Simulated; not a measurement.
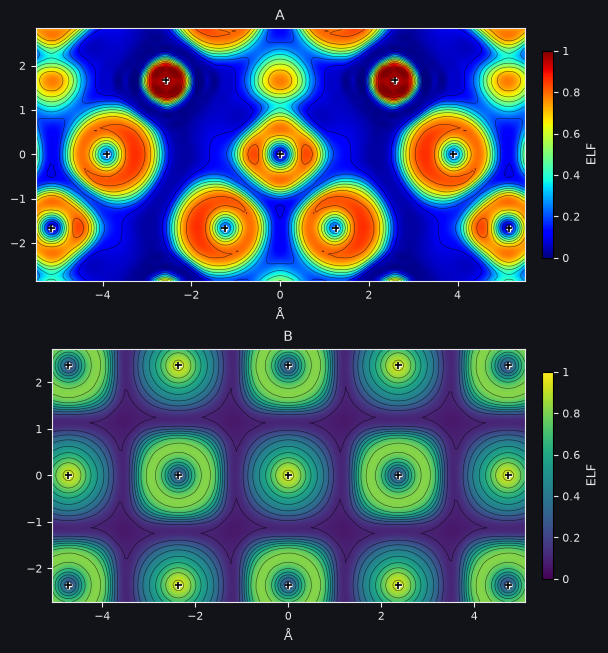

The electron localisation function of 2 systems, each on a plane through atoms (crosses mark nuclei in the plane).

These are results of an electronic-structure code, Kohn-Sham DFT of a periodic cell, PBEsol, built-in PAW, not measurements.

System 1: CdO, the (010) plane of the conventional cell. Space group Fm-3m; computed pressure about −3 GPa in this cell.

```xyz
8
Lattice="4.7301 0.0000 0.0000 0.0000 4.7301 0.0000 0.0000 0.0000 4.7301" Properties=species:S:1:pos:R:3 pbc="T T T"
Cd    0.0000    0.0000    0.0000
Cd    2.3651    2.3651    0.0000
Cd    2.3651    0.0000    2.3651
Cd    0.0000    2.3651    2.3651
O     2.3651    0.0000    0.0000
O     0.0000    2.3651    0.0000
O     0.0000    0.0000    2.3651
O     2.3651    2.3651    2.3651
```

System 2: LiNbO₂, the (110) plane of the conventional cell. Space group P6₃/mmc; not relaxed (largest force 1.6 eV/Å); computed pressure about 10 GPa in this cell.

Which map belongs to which system?

Panel A is system 2, LiNbO₂: the plane holds Nb, O and Li. Nb–O (2.08 Å): the ELF peaks at about 0.80 in the valence shell of O, 0.6 Å from its nucleus, and drops to about 0.20 between the two atoms: no localised pair shows between them. Panel B is system 1, CdO: the plane holds Cd and O. Cd–O (2.37 Å): the ELF is about 0.10 at the midpoint: no localised pair shows between them.

Run times: of two timed runs behind this (PBEsol single point; inputs of 2 to 8 atoms), the shorter took 1.4 s of wall time and the longer 1.9 s, on 1 to 4 threads of Intel Xeon Platinum 8488C (Sapphire Rapids) or Intel Xeon at 2.3 GHz. Launch command of the longer: `dft run input.yaml --threads 1 --pin off --max-ram 3584MiB --backend cpu --events-out ev --progress --plain --runs-dir out`. The hosts were shared with other jobs. The program was a development build.
